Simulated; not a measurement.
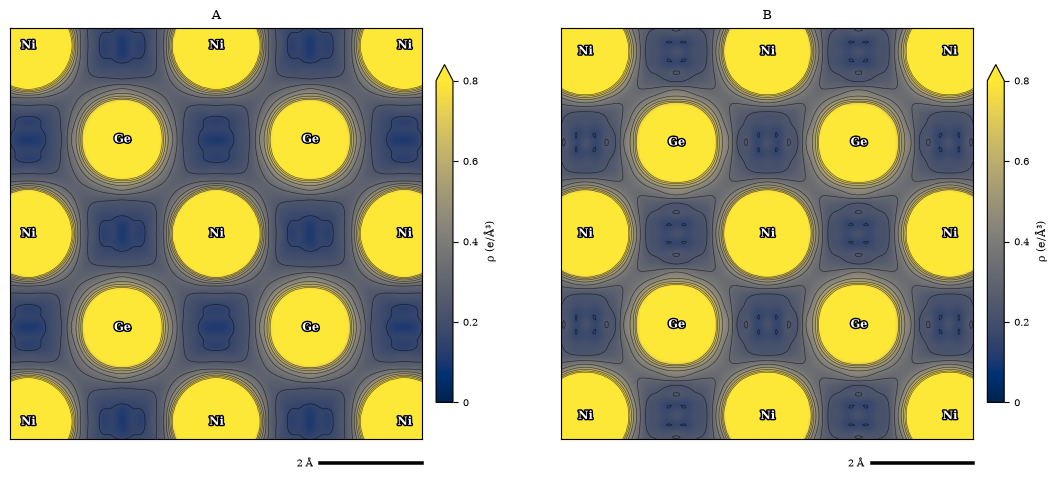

Ni3Ge. The valence charge density (pseudo) of two cells that differ in size, on the (100) plane of each (indices in the axes of the calculation cell), at one length scale and on one colour scale; one has 11.5 and the other 12.6 Å³ an atom.

All numbers below come from DFT PBE, scalar-relativistic, plane waves, PAW.

Core electrons are frozen (PAW), and the valence fields are smoothed inside the atomic spheres.

The larger cell:

```
Ni Ge
1.0
     3.69341    0.00000    0.00000
     0.00000    3.69341    0.00000
     0.00000    0.00000    3.69341
Ni Ge
3 1
Direct
  0.50000 0.00000 0.50000
  0.00000 0.50000 0.50000
  0.50000 0.50000 0.00000
  0.00000 0.00000 0.00000
```

The smaller cell: a = 3.578 Å, b = 3.578 Å, c = 3.578 Å, α = 90.00°, β = 90.00°, γ = 90.00°.

### Which panel shows the smaller cell, and what does the compression change?

Panel B is the smaller cell, by 9 % in volume. From the larger cell to the smaller, Ni–Ge goes from 2.61 to 2.53 Å, and the density at its midpoint from 0.29 to 0.34 e/Å³; the pressure goes from −14 to 0.0 GPa.

Time and hardware: of two timed runs behind this (PBE single point; inputs of 4 atoms), the shorter took 16 s of wall time and the longer 55 s, on one thread of Arm Neoverse V1. The hosts were shared with other jobs. The program was a development build.
